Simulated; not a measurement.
# PtSe$_{2}$: a changed input and its effect

System: PtSe$_{2}$ (3 atoms in the cell).
Method of run A: Kohn-Sham DFT of a periodic cell, PBEsol with D4, built-in PAW, no spin polarisation.

The structure derives from an entry of the Crystallography Open Database. Text and figures count atoms from 1; the logs count them from 0 in places.

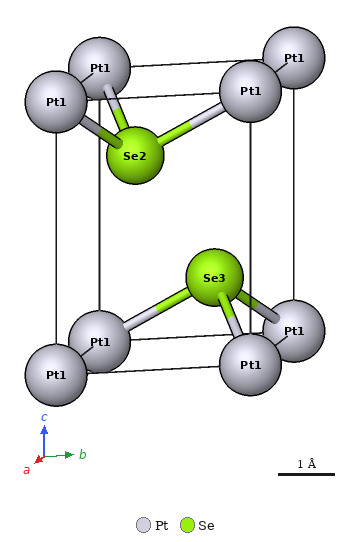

**Figure 1.** The structure (ball-and-stick view of the cell of the calculation, seen slightly off an axis; atoms are numbered from 1 in the order of the input). Near neighbours in the crystal (not all of them lie inside the picture): Pt has 6 Se at 2.48 Å; Se has 3 Pt at 2.48 Å.

## Input file, run A
```yaml
crystal:
  lattice:
    - [3.6990059583, 0.0, 0.0]
    - [-1.8495029792, 3.2034331287, 0.0]
    - [0.0, 0.0, 5.028025822]
  atoms:
    - { symbol: Pt, position: [0.0, 0.0, 0.0] }
    - { symbol: Se, position: [0.6666666667, 0.3333333333, 0.75] }
    - { symbol: Se, position: [0.3333333333, 0.6666666667, 0.25] }
hamiltonian:
  xc: pbesol
  pseudopotentials: { kind: paw }
  dispersion: d4
kpoints:
  mp_grid: { grid: [8, 8, 5] }
scf:
  occupations: { method: fermi_dirac, width: 0.05 }
output:
  forces: true
  stress: true
  eigenvalues: true
```

Command:
```bash
dft run input.yaml --threads 2 --pin off --max-ram 5120MiB --backend cpu --events-out ev --progress --plain --runs-dir out
```

Hardware: 2 threads of Arm Neoverse V2, 24 GiB of memory available, shared host.

## Output, shortened to warnings, some set-up lines, iterations and results (run A)
```
Basis set: ecut = 420 eV, 1181 PW (Γ), exchange–correlation on 50×50×72 points (8 copies of the dense FFT grid, shifted against one another)
Symmetry: 12 space group operations
k-points: 40 of 320
Initial density: superposition of atomic densities (neutral atoms: chi_scale 0, normalization atom), corrected by the library's trained network
[...]
SCF iter   1: F=—  HF=-23234.303506 eV  |F-HF|=—  |Δ(HF+E_count)|=         —  Δρ=3.46e-3  dr2=6.51e-3  ethr=1.77e-3  ⟨swp⟩=6.0  Hψ=4737  notcnv=0
SCF iter   2: F=—  HF=-23234.305079 eV  |F-HF|=—  |Δ(HF+E_count)|=   1.57e-3  Δρ=2.43e-3  dr2=4.05e-3  ethr=1.30e-5  ⟨swp⟩=2.0  Hψ=2675  notcnv=0  defer=6
SCF iter   3: F=—  HF=-23234.303429 eV  |F-HF|=—  |Δ(HF+E_count)|=   1.65e-3  Δρ=3.08e-4  dr2=5.64e-5  ethr=8.10e-6  ⟨swp⟩=2.0  Hψ=2272  notcnv=0  defer=6
SCF iter   4: F=—  HF=-23234.303430 eV  |F-HF|=—  |Δ(HF+E_count)|=   9.77e-7  Δρ=9.37e-5  dr2=1.19e-5  ethr=1.13e-7  ⟨swp⟩=3.0  Hψ=2172  notcnv=0  defer=6
SCF iter   5: F=—  HF=-23234.303429 eV  |F-HF|=—  |Δ(HF+E_count)|=   1.93e-6  Δρ=1.70e-5  dr2=1.09e-7  ethr=2.38e-8  ⟨swp⟩=2.0  Hψ=1547  notcnv=0  defer=6
SCF iter   6: F=-23234.303429 eV  HF=-23234.303429 eV  |F-HF|=3.85e-9  |Δ(HF+E_count)|=   7.99e-8  Δρ=3.90e-6  dr2=6.54e-9  ethr=2.00e-10  ⟨swp⟩=5.3  Hψ=5016  notcnv=0
SCF 1 converged in 6 iterations: F = -23234.303429 eV  dr2 = 6.54e-9
SCF converged after 6 iterations
Free energy (F): -23234.303429 eV
Harris-Foulkes:  -23234.303429 eV  (|F-HF|=3.85e-9)
Internal energy: -23234.297435 eV  (E = F + TS)
E sigma→0 (E₀):  -23234.300432 eV
Entropy (-TS):   -0.005994 eV (-1.998 meV/atom)
Fermi energy:    13.626235 eV
--- Per-component energies (eV) ---
  E_band       = -949.624316
  E_kinetic    = 877.306515
  E_local      = -6736.821853  (includes V_loc(G=0)·N_el)
  E_nonlocal   = -981.002289
  E_hartree    = 3124.934833
  E_xc         = -468.413922
  E_vxc        = -500.503394  (∫ρ·V_xc dr)
  E_paw        = -13053.533219  (= ΣΔE_a)
  E_vpaw       = 141.526055  (= ΣTr[D̂ρ^β])
  E_aug_tail   = -0.001011  (compensation charges beyond the density's cutoff)
  E_ewald      = -5998.192905
  E_disp       = -0.877465  (pairwise vdW)
  E_core_change = 2.303882  (= ΣΔE_core)
  E_smearing   = -0.005994  (= −TS)
  E_closure    = -0.000000  (closes the sum)
  Σ components = -23234.303429   (vs F -23234.303429, Δ=0.00e0)
--- Forces (eV/Å), atoms counted from 1 ---
  atom   1  Pt     0.00000000     0.00000000    -0.00000000
  atom   2  Se    -0.00000000     0.00000000    -0.61056717
  atom   3  Se     0.00000000    -0.00000000     0.61056717
  max |Σ_I F_I| component: 1.11e-16 eV/Å
--- Stress (GPa, compression-positive) ---
        3.615513      -0.000000      -0.000000
       -0.000000       3.615513      -0.000000
       -0.000000      -0.000000       1.081000
  P = ⅓ Tr σ = 2.7707 GPa (27.707 kbar)
```

The input of run B differs as follows (lines with − go, lines with + come):
```diff
-  xc: pbesol
+  xc: pbe
-  dispersion: d4
+  dispersion: d3bj
```

How does run B compare with run A?

The total energies belong to different models, so their difference says nothing on which is more stable or more accurate. The pressure goes from 2.77 to 6.40 GPa. The largest force goes from 0.611 to 0.888 eV/Å. The functional changes from PBEsol to PBE. The number of SCF iterations is the same.

## Output, shortened to warnings, some set-up lines, iterations and results (run B)
```
Basis set: ecut = 420 eV, 1181 PW (Γ), exchange–correlation on 50×50×72 points (8 copies of the dense FFT grid, shifted against one another)
Symmetry: 12 space group operations
k-points: 40 of 320
Initial density: superposition of atomic densities (neutral atoms: chi_scale 0, normalization atom), corrected by the library's trained network
[...]
SCF iter   1: F=—  HF=-23463.648552 eV  |F-HF|=—  |Δ(HF+E_count)|=         —  Δρ=3.08e-3  dr2=4.41e-3  ethr=1.77e-3  ⟨swp⟩=6.0  Hψ=4725  notcnv=0
SCF iter   2: F=—  HF=-23463.650517 eV  |F-HF|=—  |Δ(HF+E_count)|=   1.97e-3  Δρ=1.85e-3  dr2=2.91e-3  ethr=8.83e-6  ⟨swp⟩=2.0  Hψ=2386  notcnv=0  defer=3
SCF iter   3: F=—  HF=-23463.649919 eV  |F-HF|=—  |Δ(HF+E_count)|=   5.99e-4  Δρ=3.29e-4  dr2=5.85e-5  ethr=5.81e-6  ⟨swp⟩=2.0  Hψ=1536  notcnv=0  defer=3
SCF iter   4: F=—  HF=-23463.649912 eV  |F-HF|=—  |Δ(HF+E_count)|=   6.51e-6  Δρ=4.19e-5  dr2=5.27e-7  ethr=1.17e-7  ⟨swp⟩=2.0  Hψ=2134  notcnv=0  defer=3
SCF iter   5: F=-23463.649913 eV  HF=-23463.649913 eV  |F-HF|=4.75e-8  |Δ(HF+E_count)|=   9.16e-7  Δρ=8.45e-6  dr2=7.83e-8  ethr=1.05e-9  ⟨swp⟩=2.8  Hψ=2215  notcnv=0  defer=3
SCF iter   6: F=-23463.649913 eV  HF=-23463.649913 eV  |F-HF|=2.23e-9  |Δ(HF+E_count)|=  3.09e-10  Δρ=3.17e-6  dr2=5.24e-9  ethr=1.57e-10  ⟨swp⟩=2.7  Hψ=4526  notcnv=0
SCF 1 converged in 6 iterations: F = -23463.649913 eV  dr2 = 5.24e-9
SCF converged after 6 iterations
Free energy (F): -23463.649913 eV
Harris-Foulkes:  -23463.649913 eV  (|F-HF|=2.23e-9)
Internal energy: -23463.644522 eV  (E = F + TS)
E sigma→0 (E₀):  -23463.647218 eV
Entropy (-TS):   -0.005391 eV (-1.797 meV/atom)
Fermi energy:    13.792818 eV
--- Per-component energies (eV) ---
  E_band       = -941.573931
  E_kinetic    = 877.973271
  E_local      = -6728.851989  (includes V_loc(G=0)·N_el)
  E_nonlocal   = -990.619167
  E_hartree    = 3127.456589
  E_xc         = -472.063867
  E_vxc        = -501.777581  (∫ρ·V_xc dr)
  E_paw        = -13277.884434  (= ΣΔE_a)
  E_vpaw       = 146.788486  (= ΣTr[D̂ρ^β])
  E_aug_tail   = -0.000995  (compensation charges beyond the density's cutoff)
  E_ewald      = -5998.192905
  E_disp       = -1.461025  (pairwise vdW)
  E_smearing   = -0.005391  (= −TS)
  E_closure    = 0.000000  (closes the sum)
  Σ components = -23463.649913   (vs F -23463.649913, Δ=0.00e0)
--- Forces (eV/Å), atoms counted from 1 ---
  atom   1  Pt     0.00000000    -0.00000000    -0.00000000
  atom   2  Se    -0.00000000     0.00000000    -0.88755636
  atom   3  Se     0.00000000    -0.00000000     0.88755636
  max |Σ_I F_I| component: 2.31e-18 eV/Å
--- Stress (GPa, compression-positive) ---
        7.411622      -0.000000      -0.000000
       -0.000000       7.411622      -0.000000
       -0.000000      -0.000000       4.366989
  P = ⅓ Tr σ = 6.3967 GPa (63.967 kbar)
```

## The two runs side by side

| quantity | run A | run B |
| --- | --- | --- |
| outcome | converged | converged |
| free energy per atom (eV) | −7744.7678 | −7821.2166 |
| energy per atom, smearing taken to zero (eV) | −7744.7668 | −7821.2157 |
| gap on the mesh (eV) | 0.00 | 0.00 |
| pressure (GPa) | 2.77 | 6.40 |
| largest force (eV/Å) | 0.611 | 0.888 |
| SCF iterations | 6 | 6 |
| irreducible k-points | 40 | 40 |
| plane waves at Γ | 1181 | 1181 |
| wall time (shared host) | 1.8 s | 1.6 s |

For both runs: Spin–orbit coupling is left out, which matters for Pt. For run B: The cell is under a pressure of 6.4 GPa at this level, so it is not at its volume of zero pressure.
